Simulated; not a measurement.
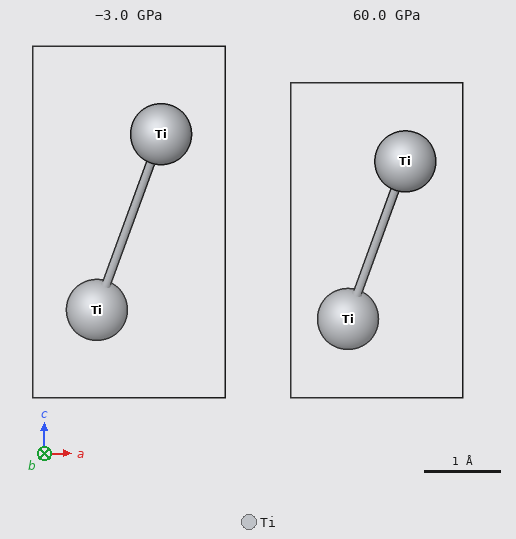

Crystalline Ti (set up in P6_3/mmc), relaxed (cell and atoms) at several target pressures. The picture shows the first and the last member. Style: ball-and-stick. Shown: the cell of the calculation, along the b axis.

Computed with an electronic-structure code: DFT r2SCAN, scalar-relativistic, plane waves, PAW. Set-up: plane-wave cutoff 500 eV; k-point mesh 18 × 18 × 10; occupations gaussian; smearing width 0.1 eV; no spin polarisation; cell and atoms relaxed; force threshold 0.008 eV/Å.

```csv
pressure (GPa),volume (Å³/atom),a (Å),c (Å)
−3.0,17.774,2.962,4.679
0.0,17.303,2.936,4.636
3.0,16.883,2.912,4.597
8.0,16.272,2.877,4.541
15.0,15.555,2.833,4.475
30.0,?,?,?
60.0,12.705,2.644,4.197
```

Question: One row is withheld. What does the calculation give there?

Answer: Murnaghan's form V = V₀(1 + B′P/B₀)^(−1/B′), with V₀ = 17.303 Å³ from the row at zero pressure, fits the other rows with B₀ = 119 GPa and B′ = 2.95 (largest miss 0.012 Å³). At 30.0 GPa it gives 17.303 × (1 + 2.95 × 30.0/119)^(−1/2.95) = 14.331 Å³ per atom. The calculation gives 14.357 Å³/atom (a = 2.758 Å, c = 4.359 Å). The estimate is 0.026 Å³/atom too low. From the first member to the last: Ti–Ti 2.962 → 2.644 Å, Ti–Ti 2.898 → 2.595 Å.

The whole series:

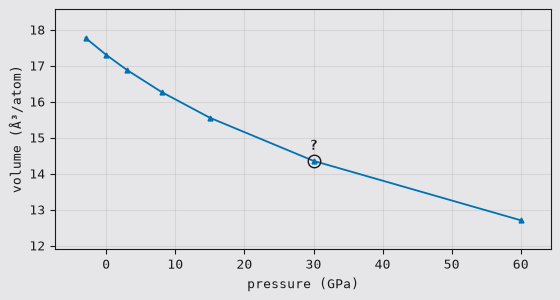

Each member starts from this one structure; whether another phase lies lower wasn't checked.

Timing: 7 of the runs behind this (inputs of 2 atoms) took 23 to 76 s of wall time each (median 48 s), on 1 to 2 threads of Intel Xeon 6975P-C (Granite Rapids) or Intel Xeon at 2.7 GHz. For example: r2SCAN cell relaxation, 23 s on 2 threads. Launch command of the longest: `dft run input.yaml --threads 1 --pin off --max-ram 2560MiB --backend cpu --events-out ev --progress --plain --runs-dir out`. The hosts were shared with other jobs. The program was a development build.
